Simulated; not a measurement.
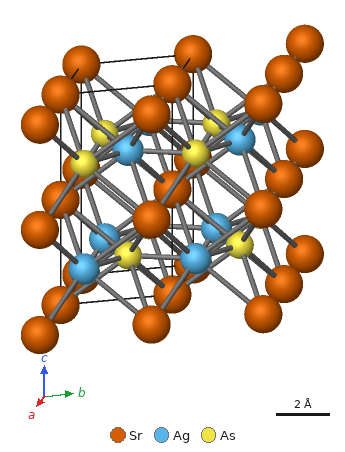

Crystalline SrAgAs (set up in P6_3/mmc), before the relaxation. The picture is a ball-and-stick view of the cell of the calculation, repeated 2 × 2 × 1 with one cell outlined, seen slightly off an axis.

Case: relaxed functional: r2SCAN.

Theory: DFT r2SCAN, scalar-relativistic, plane waves, PAW.

Input file:
```yaml
crystal:
  lattice:
    - [4.5290004097, 0.0, 0.0]
    - [-2.2645002049, 3.9222294086, 0.0]
    - [0.0, 0.0, 8.291]
  atoms:
    - { symbol: Sr, position: [0.0, 0.0, 0.0] }
    - { symbol: Sr, position: [0.0, 0.0, 0.5] }
    - { symbol: Ag, position: [0.3333333333, 0.6666666667, 0.75] }
    - { symbol: Ag, position: [0.6666666667, 0.3333333333, 0.25] }
    - { symbol: As, position: [0.3333333333, 0.6666666667, 0.25] }
    - { symbol: As, position: [0.6666666667, 0.3333333333, 0.75] }
basis:
  ecutwfc: 500
kpoints:
  mp_grid: { grid: [9, 9, 4] }
hamiltonian:
  xc: r2scan
scf:
  occupations: { method: gaussian, width: 0.1 }
output:
  forces: true
  stress: true
  eigenvalues: true
relax:
  adjacent_minimum: "off"
  f_tol: 0.01
  max_steps: 60
  cell: { stress_tol: 0.05 }
```

**Predict the outcome.**

The energy falls by 5.6 meV per cell of the calculation in 2 accepted moves (3 points after the start). All forces vanish by symmetry, so only the cell relaxes. Pressure: 0.71 GPa at the start and 0.00 GPa at the end. The SCF was repeated once at an unchanged geometry on a basis and grid sized afresh for the cell, which shifted the energy by 0.5 meV per cell of the calculation at most. No atom moves by more than 0.005 Å relative to the cell. Cell: a = b 4.529 → 4.537 Å (+0.2 %), c 8.291 → 8.384 Å (+1.1 %). Volume +1.5 %. Near-neighbour distances that change, for instance: Sr1–As5 3.337 → 3.355 Å, Sr1–Ag3 3.337 → 3.355 Å, Ag3–As6 2.615 → 2.619 Å. The space group stays P6_3/mmc (No. 194).

History of the run:

```json
{"step": "0", "E − E(0), meV/atom": "0.00", "pressure, GPa": "0.71", "volume, Å³/atom": "24.547", "note": ""}
{"step": "1", "E − E(0), meV/atom": "-0.80", "pressure, GPa": "-0.17", "volume, Å³/atom": "24.985", "note": ""}
{"step": "2", "E − E(0), meV/atom": "-0.85", "pressure, GPa": "0.00", "volume, Å³/atom": "24.909", "note": ""}
{"step": "3", "E − E(0), meV/atom": "-0.93", "pressure, GPa": "0.00", "volume, Å³/atom": "24.909", "note": "same geometry, new basis"}
```

After the run, drawn alike:

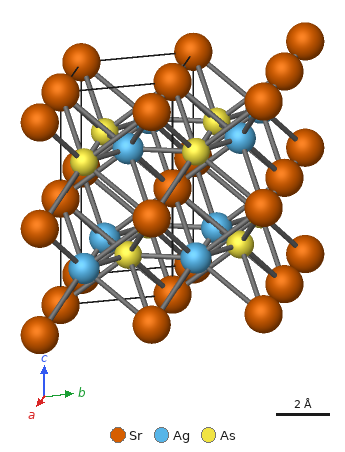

The r2SCAN cell relaxation behind this (6 atoms in its input) took 1.8 min on one thread (processor not recorded). The program was a development build.
